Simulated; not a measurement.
The calculation's input:

```
crystal:
  lattice:
    - [2.95, 0.0, 0.0]
    - [-1.475, 2.5547749412, 0.0]
    - [0.0, 0.0, 4.68]
  atoms:
    - { symbol: Ti, position: [0.3333333333, 0.6666666667, 0.25] }
    - { symbol: Ti, position: [0.6666666667, 0.3333333333, 0.75] }
basis:
  ecutwfc: 500
  fft_grid_basis: typed
kpoints:
  mp_grid: { grid: [15, 15, 8] }
hamiltonian:
  xc: r2scan
scf:
  occupations: { method: gaussian, width: 0.05 }
  n_extra_bands: 6
output:
  forces: true
  stress: false
  eigenvalues: true
  bader: false
  write_density: false
  volumetric_format: npy
  band_densities:
    - { e_range: [-0.25, 0.25] }
    - { e_range: [-1.2, 0.0] }
    - { e_range: [-6.64, -4.41] }
    - { e_range: [-4.41, -2.21] }
  dos:
    e_range: [-30, 8]
    de: 0.02
    method: { smearing: { sigma: 0.03, scheme: gaussian } }
    projected: { site_lists: { Ti: [Ti] } }
checkpoint:
  read: start.run
  write: ck
  compress: false
  write_wavefunctions: false
  write_every: 100000
```

Launched as:

```sh
dft run input.yaml --threads 2 --pin off --max-ram 4096MiB --backend cpu --events-out ev --progress --plain --runs-dir out
```

The picture shows the conventional cell (a = 2.95 Å, b = 2.95 Å, c = 4.68 Å, α = 90.00°, β = 90.00°, γ = 120.00°).

Space group P6_3/mmc; the calculation finds a residual pressure of about −2 GPa at this fixed cell.

These are results of DFT r2SCAN, scalar-relativistic, plane waves, PAW, not measurements.

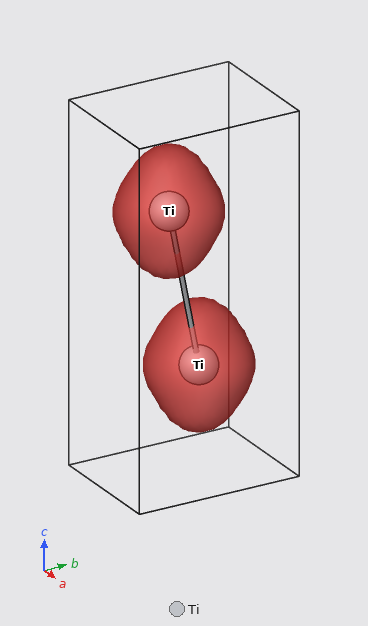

Ti. Density of the Kohn–Sham states from −0.25 to +0.25 eV about the Fermi level (the states at the Fermi level), scaled to one electron a cell: red surface at 0.06 1/Å³, in the conventional cell seen slightly off an axis.

The plotted fields are those of the smooth pseudo-waves, so they aren't physical inside the PAW spheres.

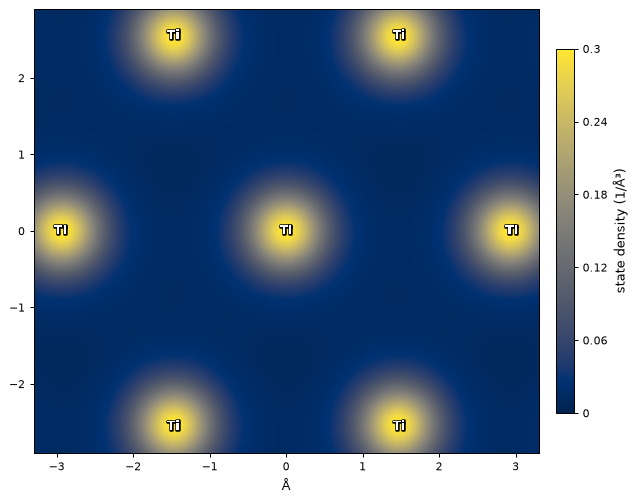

The same field as a map on the (001) plane of the conventional cell.

**Describe these states.**

Löwdin projections on the PAW files' atomic orbitals give Ti 3d (over 95 %).

Cost: of two timed runs behind this (inputs of 2 atoms), the shorter took 2.5 s of wall time and the longer 10 s, on 2 threads of Intel Xeon 6975P-C (Granite Rapids). The hosts were shared with other jobs. The program was a development build.
